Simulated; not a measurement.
**Geometry relaxation of GaP (part 2 of 2)**

The same run, continued: GaP (interface cell, 12 atoms in the cell); DFT PBEsol, scalar-relativistic, plane waves, PAW, no spin polarisation; cutoff 420 eV, 12×12×2 k-mesh, Gaussian smearing of 0.05 eV. The structure derives from an entry of the Crystallography Open Database. It belongs to a series of runs on one base structure; here: antiphase boundary on (1 1 1), species swapped.

Geometry of the input (Å; fractional positions):
```
3.8456  0.0000  0.0000
-1.9228  3.3304  0.0000
0.0000  0.0000  18.8393
Ga 0.0000  0.0000  0.0000
P  0.6667  0.3333  0.2083
P  0.3333  0.6667  0.0417
Ga 0.3333  0.6667  0.1667
Ga 0.6667  0.3333  0.3333
P  0.0000  0.0000  0.3750
P  1.0000  0.0000  0.5000
Ga 0.6667  0.3333  0.7083
Ga 0.3333  0.6667  0.5417
P  0.3333  0.6667  0.6667
P  0.6667  0.3333  0.8333
Ga 0.0000  0.0000  0.8750
```

**Output, continued**
```
--- Per-component energies (eV) ---
  E_band       = -353.463197
  E_kinetic    = 1117.909341
  E_local      = -13350.052031  (includes V_loc(G=0)·N_el)
  E_nonlocal   = 2757.685825
  E_hartree    = 6171.681824
  E_xc         = -779.019605
  E_vxc        = -715.191103  (∫ρ·V_xc dr)
  E_paw        = -15018.308734  (= ΣΔE_a)
  E_vpaw       = -2507.178186  (= ΣTr[D̂ρ^β])
  E_aug_tail   = -0.000642  (compensation charges beyond the density's cutoff)
  E_ewald      = -7808.737852
  E_core_change = 5.454443  (= ΣΔE_core)
  E_smearing   = -0.000646  (= −TS)
  E_closure    = 0.000000  (closes the sum)
  Σ components = -26903.388077   (vs F -26903.388077, Δ=0.00e0)
--- Forces (eV/Å), atoms counted from 1 ---
  atom   1  Ga     0.00000000    -0.00000000    -0.00083616
  atom   2  P     -0.00000000     0.00000000    -0.00899900
  atom   3  P      0.00000000     0.00000000     0.00377621
  atom   4  Ga     0.00000000    -0.00000000     0.00029964
  atom   5  Ga    -0.00000000    -0.00000000     0.00257051
  atom   6  P      0.00000000     0.00000000     0.00054351
  atom   7  P      0.00000000    -0.00000000    -0.00054351
  atom   8  Ga     0.00000000     0.00000000    -0.00029964
  atom   9  Ga     0.00000000     0.00000000    -0.00257051
  atom  10  P     -0.00000000    -0.00000000     0.00899900
  atom  11  P      0.00000000     0.00000000    -0.00377621
  atom  12  Ga    -0.00000000     0.00000000     0.00083616
  max |Σ_I F_I| component: 3.70e-17 eV/Å
--- Stress (GPa, compression-positive) ---
        0.431484       0.000000       0.000000
       -0.000000       0.431484       0.000000
        0.000000       0.000000       0.003012
  P = ⅓ Tr σ = 0.2887 GPa (2.887 kbar)
--- Band table (eV; the first three rows and the last of 38) ---
  k-point 0: bands = ["-8.2167", "-8.2113", "-8.1720", "-8.1720", "-8.1680", "-8.1680", "-8.0721", "-8.0721", "-8.0695", "-8.0695", "-7.4414", "-7.4408", "-7.4032", "-7.4032", "-7.4032", "-7.4032", "-7.3042", "-7.3042", "-7.3042", "-7.3042", "-6.7859", "-6.7666", "-6.6251", "-6.6251", "-6.6124", "-6.6124", "-6.5543", "-6.5543", "-6.4174", "-6.4174", "-6.4144", "-5.3008", "-4.9332", "-4.1844", "-3.8808", "-3.2839", "-0.1369", "1.6471", "1.6529", "4.2799", "4.5956", "4.6865", "4.6865", "5.9885", "5.9885", "6.3091", "6.3091", "6.6563", "6.6563", "7.1687", "7.1687", "7.3535", "7.3535", "7.4879", "7.6315", "8.5696", "8.8526", "9.1470", "9.4255", "10.0443", "10.0977", "10.5782", "10.5782", "10.6953", "10.6953", "11.5035"]
  k-point 1: bands = ["-8.2167", "-8.2113", "-8.1720", "-8.1720", "-8.1680", "-8.1680", "-8.0721", "-8.0721", "-8.0695", "-8.0695", "-7.4412", "-7.4410", "-7.4032", "-7.4032", "-7.4032", "-7.4032", "-7.3042", "-7.3042", "-7.3042", "-7.3042", "-6.7858", "-6.7667", "-6.6251", "-6.6251", "-6.6124", "-6.6124", "-6.5543", "-6.5543", "-6.4174", "-6.4174", "-6.4143", "-5.3157", "-4.8764", "-4.3501", "-3.5754", "-3.4781", "0.0001", "0.9547", "2.7194", "3.1925", "4.6865", "4.6865", "5.4768", "5.9869", "5.9869", "6.3179", "6.3179", "6.6393", "6.6393", "6.9285", "7.2082", "7.2082", "7.3229", "7.3229", "7.5619", "8.7285", "9.0802", "9.3865", "9.5385", "9.7113", "10.1363", "10.5677", "10.5677", "10.7359", "10.7359", "11.3549"]
  k-point 2: bands = ["-8.2213", "-8.2118", "-8.1737", "-8.1691", "-8.1684", "-8.1652", "-8.0737", "-8.0723", "-8.0722", "-8.0694", "-7.4429", "-7.4423", "-7.4039", "-7.4038", "-7.4004", "-7.4004", "-7.3062", "-7.3061", "-7.3042", "-7.3042", "-6.7648", "-6.7115", "-6.6304", "-6.6246", "-6.6184", "-6.6090", "-6.5557", "-6.5524", "-6.4257", "-6.4177", "-6.4016", "-5.2210", "-4.8568", "-4.1092", "-3.8088", "-3.2178", "-0.0976", "1.6641", "1.6722", "4.1447", "4.2214", "4.4992", "4.5613", "5.4123", "5.7636", "5.8342", "6.1023", "6.1895", "6.5160", "6.5446", "6.7197", "7.0847", "7.2405", "7.5761", "8.0874", "8.8913", "9.3113", "9.6355", "9.7479", "10.2948", "10.4702", "10.5619", "10.6589", "10.7167", "10.9787", "11.1103"]
  k-point 37: bands = ["-8.3012", "-8.2279", "-8.1583", "-8.1583", "-8.1369", "-8.1369", "-8.0840", "-8.0816", "-8.0816", "-8.0771", "-7.4760", "-7.4760", "-7.3896", "-7.3896", "-7.3707", "-7.3707", "-7.3152", "-7.3152", "-7.3135", "-7.3135", "-6.7267", "-6.6906", "-6.6906", "-6.6069", "-6.6069", "-6.5380", "-6.5380", "-6.4359", "-6.4359", "-6.3253", "-5.1007", "-2.9331", "-2.9331", "-2.2011", "-2.1614", "-2.1614", "-0.1088", "-0.1088", "0.7124", "0.7566", "0.7566", "1.8174", "2.3003", "2.3847", "2.3847", "3.1731", "3.6466", "3.6466", "3.6551", "4.6148", "4.6148", "5.0077", "5.0077", "6.5228", "8.9289", "9.2961", "9.2961", "10.2167", "10.2413", "10.2413", "12.1326", "12.1326", "12.1546", "12.5695", "12.5695", "12.6773"]
--- Relaxed structure (4 steps of the walk, 4 accepted, 1 SCFs on fresh bases) ---
  F+E_penalty+E_count = -26903.38807711 eV   max|allowed force component| = 8.999e-3 eV/Å   (the final SCF, on the basis selected at the relaxed cell)
  cell:  # Å, volume = 242.2952 Å³
    - [3.845565005784266, 2.2409516664864334e-96, 2.1289616326776163e-81]
    - [-1.922782502892133, 3.330356986913626, 1.1078685990828924e-81]
    - [1.0429739364018381e-80, 1.2288664021978583e-80, 18.91880936085636]
  atoms:
    - { symbol: Ga, position: [8.465991451322741e-19, 2.168607545626893e-34, 0.0023348190816841257] }
    - { symbol: P, position: [0.6666666666666665, 0.3333333333333332, 0.21338984469910763] }
    - { symbol: P, position: [0.3333333333333332, 0.6666666666666664, 0.047043985093830266] }
    - { symbol: Ga, position: [0.3333333333333332, 0.6666666666666664, 0.16924236529908399] }
    - { symbol: Ga, position: [0.6666666666666665, 0.3333333333333332, 0.33545321002067674] }
    - { symbol: P, position: [1.5088963490480741e-18, 2.409563939585436e-35, 0.37916135547537133] }
    - { symbol: P, position: [1.0, -1.6866947577098057e-34, 0.49583864452462845] }
    - { symbol: Ga, position: [0.6666666666666665, 0.3333333333333332, 0.705757634700916] }
    - { symbol: Ga, position: [0.3333333333333332, 0.6666666666666664, 0.5395467899793228] }
    - { symbol: P, position: [0.3333333333333332, 0.6666666666666664, 0.6616101553008922] }
    - { symbol: P, position: [0.6666666666666665, 0.3333333333333332, 0.8279560149061695] }
    - { symbol: Ga, position: [-8.465991451322744e-19, -3.0360505638776502e-34, 0.8726651809183157] }
--- Löwdin populations: 12 sites ---
  site symbol       q [e]
     0     Ga     13.0354
     1      P      4.9708
     2      P      4.9458
     3     Ga     12.9831
     4     Ga     13.0136
     5      P      4.8845
     6      P      4.8845
     7     Ga     12.9831
     8     Ga     13.0136
     9      P      4.9708
    10      P      4.9458
    11     Ga     13.0354
  spilling = 0.003088 (of n_electrons = 108.000000)
```

**Trajectory as extended XYZ (Å, eV, eV/Å), 5 frames, from step=1 to step=5**
```
12
Lattice="3.8456 0.0000 0.0000 -1.9228 3.3304 0.0000 0.0000 0.0000 18.8393" Properties=species:S:1:pos:R:3:forces:R:3 step=1 energy=-26903.20137 pressure_GPa=0.56
Ga    0.0000    0.0000    0.0000    0.0000   0.0000   0.4387
P     1.9228    1.1101    3.9249    0.0000   0.0000   0.4891
P     0.0000    2.2202    0.7850    0.0000   0.0000   0.6444
Ga    0.0000    2.2202    3.1399    0.0000   0.0000  -0.4886
Ga    1.9228    1.1101    6.2798    0.0000   0.0000  -0.3329
P     0.0000    0.0000    7.0648    0.0000   0.0000   1.0908
P     3.8456    0.0000    9.4197    0.0000   0.0000  -1.0908
Ga    1.9228    1.1101   13.3445    0.0000   0.0000   0.4886
Ga    0.0000    2.2202   10.2046    0.0000   0.0000   0.3329
P     0.0000    2.2202   12.5596    0.0000   0.0000  -0.4891
P     1.9228    1.1101   15.6995    0.0000   0.0000  -0.6444
Ga    0.0000    0.0000   16.4844    0.0000   0.0000  -0.4387
12
Lattice="3.8456 0.0000 0.0000 -1.9228 3.3304 0.0000 0.0000 0.0000 18.9375" Properties=species:S:1:pos:R:3:forces:R:3 step=2 energy=-26903.36320 pressure_GPa=0.11
Ga    0.0000    0.0000    0.0310    0.0000   0.0000   0.1571
P     1.9228    1.1101    4.0252    0.0000   0.0000   0.1967
P     0.0000    2.2202    0.8745    0.0000   0.0000   0.1519
Ga    0.0000    2.2202    3.2045    0.0000   0.0000  -0.2017
Ga    1.9228    1.1101    6.3564    0.0000   0.0000  -0.2593
P     0.0000    0.0000    7.1542    0.0000   0.0000   0.5612
P     3.8456    0.0000    9.4161    0.0000   0.0000  -0.5612
Ga    1.9228    1.1101   13.3658    0.0000   0.0000   0.2017
Ga    0.0000    2.2202   10.2139    0.0000   0.0000   0.2593
P     0.0000    2.2202   12.5450    0.0000   0.0000  -0.1967
P     1.9228    1.1101   15.6958    0.0000   0.0000  -0.1519
Ga    0.0000    0.0000   16.5393    0.0000   0.0000  -0.1571
12
Lattice="3.8456 0.0000 0.0000 -1.9228 3.3304 0.0000 0.0000 0.0000 18.9041" Properties=species:S:1:pos:R:3:forces:R:3 step=3 energy=-26903.38502 pressure_GPa=0.40
Ga    0.0000    0.0000    0.0460    0.0000   0.0000  -0.0209
P     1.9228    1.1101    4.0356    0.0000   0.0000  -0.0220
P     0.0000    2.2202    0.8914    0.0000   0.0000  -0.0384
Ga    0.0000    2.2202    3.1975    0.0000   0.0000   0.0645
Ga    1.9228    1.1101    6.3437    0.0000   0.0000   0.0218
P     0.0000    0.0000    7.1776    0.0000   0.0000  -0.2461
P     3.8456    0.0000    9.3635    0.0000   0.0000   0.2461
Ga    1.9228    1.1101   13.3436    0.0000   0.0000  -0.0645
Ga    0.0000    2.2202   10.1973    0.0000   0.0000  -0.0218
P     0.0000    2.2202   12.5054    0.0000   0.0000   0.0220
P     1.9228    1.1101   15.6497    0.0000   0.0000   0.0384
Ga    0.0000    0.0000   16.4951    0.0000   0.0000   0.0209
12
Lattice="3.8456 0.0000 0.0000 -1.9228 3.3304 0.0000 0.0000 0.0000 18.9188" Properties=species:S:1:pos:R:3:forces:R:3 step=4 energy=-26903.38785 pressure_GPa=0.29
Ga    0.0000    0.0000    0.0442    0.0000   0.0000  -0.0009
P     1.9228    1.1101    4.0371    0.0000   0.0000  -0.0090
P     0.0000    2.2202    0.8900    0.0000   0.0000   0.0038
Ga    0.0000    2.2202    3.2019    0.0000   0.0000   0.0003
Ga    1.9228    1.1101    6.3464    0.0000   0.0000   0.0026
P     0.0000    0.0000    7.1733    0.0000   0.0000   0.0005
P     3.8456    0.0000    9.3807    0.0000   0.0000  -0.0005
Ga    1.9228    1.1101   13.3521    0.0000   0.0000  -0.0003
Ga    0.0000    2.2202   10.2076    0.0000   0.0000  -0.0026
P     0.0000    2.2202   12.5169    0.0000   0.0000   0.0090
P     1.9228    1.1101   15.6639    0.0000   0.0000  -0.0038
Ga    0.0000    0.0000   16.5098    0.0000   0.0000   0.0009
12
Lattice="3.8456 0.0000 0.0000 -1.9228 3.3304 0.0000 0.0000 0.0000 18.9188" Properties=species:S:1:pos:R:3:forces:R:3 step=5 energy=-26903.38808 pressure_GPa=0.29
Ga    0.0000    0.0000    0.0442    0.0000   0.0000  -0.0008
P     1.9228    1.1101    4.0371    0.0000   0.0000  -0.0090
P     0.0000    2.2202    0.8900    0.0000   0.0000   0.0038
Ga    0.0000    2.2202    3.2019    0.0000   0.0000   0.0003
Ga    1.9228    1.1101    6.3464    0.0000   0.0000   0.0026
P     0.0000    0.0000    7.1733    0.0000   0.0000   0.0005
P     3.8456    0.0000    9.3807    0.0000   0.0000  -0.0005
Ga    1.9228    1.1101   13.3521    0.0000   0.0000  -0.0003
Ga    0.0000    2.2202   10.2076    0.0000   0.0000  -0.0026
P     0.0000    2.2202   12.5169    0.0000   0.0000   0.0090
P     1.9228    1.1101   15.6639    0.0000   0.0000  -0.0038
Ga    0.0000    0.0000   16.5098    0.0000   0.0000   0.0008
```

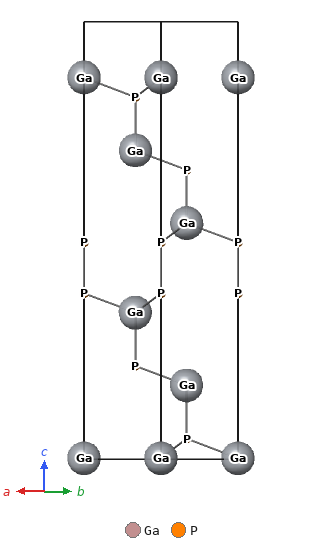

Fig. 1: Isosurface of the valence electron density at 1 e/Å³ (grey), seen along [110]. Sticks mark near contacts. The outline is the calculation cell. At this value the density breaks into separate islands; it holds about 50 % of the electrons treated as valence (semicore included). It is pinched off along the P–P (2.21 Å), Ga–P (2.31 Å), Ga–Ga (2.45 Å) and Ga–P (2.37 Å) contacts. On the grid the lowest density along these lines, outside the cores, is 0.76 e/Å³ (P–P, 2.21 Å), 0.56 e/Å³ (Ga–P, 2.31 Å), 0.44 e/Å³ (Ga–Ga, 2.45 Å) and 0.52 e/Å³ (Ga–P, 2.37 Å). The plotted fields are those of the smooth pseudo-waves, so they aren't physical inside the PAW spheres.

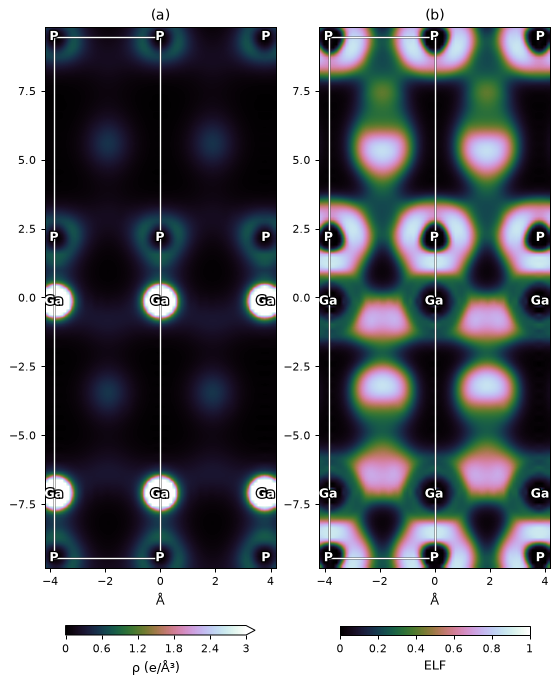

Fig. 2: (a) valence electron density; (b) ELF on the (100) plane of the calculation cell. Atoms in the plane: P and Ga. Ga–P (2.31 Å): the density is about 0.58 e/Å³ at the midpoint; the ELF is about 0.75 at the midpoint. Away from the nuclei the density in this plane falls to 0.006 e/Å³ at its lowest. The strong features right at Ga lie inside the PAW spheres (semicore, d or f shells) and say nothing about bonding.

**Summary**

```csv
quantity,value
outcome,converged
electrons treated,108
free energy,−26903.3881 eV
Fermi energy,7.615 eV
gap on the k-point mesh,none (metallic)
final volume,242.30 Å³
largest force (length of the vector) at the end,0.009 eV/Å
hardware,"2 threads of Intel Xeon @ 2.50GHz (Skylake/Cascade Lake), 192 GiB of memory available, shared host"
wall time,2.9 min (CPU time 5.6 min)
peak memory,0.9 GiB
```
